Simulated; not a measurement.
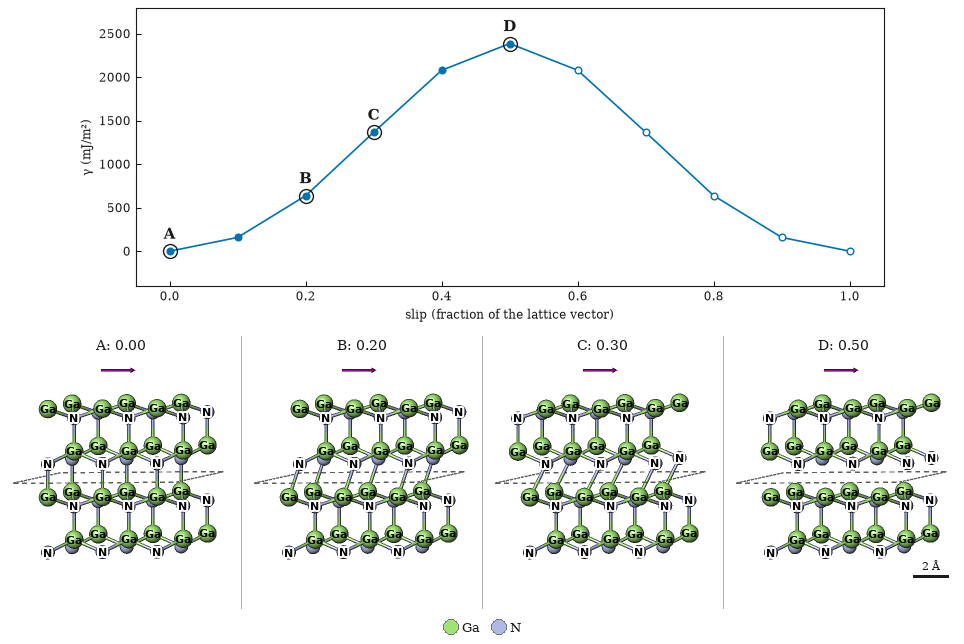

Energy scan for crystalline GaN (P6_3mc), in which the crystal above a cut along the (0 0 1) plane of the conventional cell (between a plane of Ga below and one of N above, 1.94 Å apart) is slid rigidly by fractions of an in-plane lattice vector 3.18 Å long (a generalised stacking fault). One cut stands in each cell, which starts 10.3 Å high; nothing is relaxed, and the dashed outline marks the cut, the arrow on top the direction of slip. The lettered frames are marked on the plot. Hollow markers are points alike by symmetry, not computed again. A ball-and-stick model of the layers on both sides of the cut, seen from the side, nearly along the cut plane.

These are results of DFT PBE, scalar-relativistic, plane waves, PAW, not measurements. Set-up: plane-wave cutoff 420 eV; k-point mesh 10 × 10 × 3; occupations gaussian; smearing width 0.05 eV; no spin polarisation. Energies (free energies at the smearing named) are counted from the cell as listed in its source, which wasn't relaxed.

### Describe the profile.

The curve starts and ends at zero, since a full lattice vector restores the crystal. Its highest computed point is 2386 mJ/m² at slip 0.50, which the unstable stacking-fault energy of this rigid path equals or slightly exceeds. No local minimum shows among the points, so there is no metastable fault on this line. The path is symmetric about half-way. Relaxation across the fault would lower the values.

Timing: 6 of the runs behind this (PBE single point; inputs of 8 atoms) took 7.1 to 34 s of wall time each (median 23 s), on 2 threads of Arm Neoverse V2 or Intel Xeon Platinum 8259CL (Skylake/Cascade Lake). Launch command: `dft run input.yaml --threads 2 --pin off --max-ram 5120MiB --backend cpu --events-out ev --progress --plain --runs-dir out`. The hosts were shared with other jobs. The program was a development build.
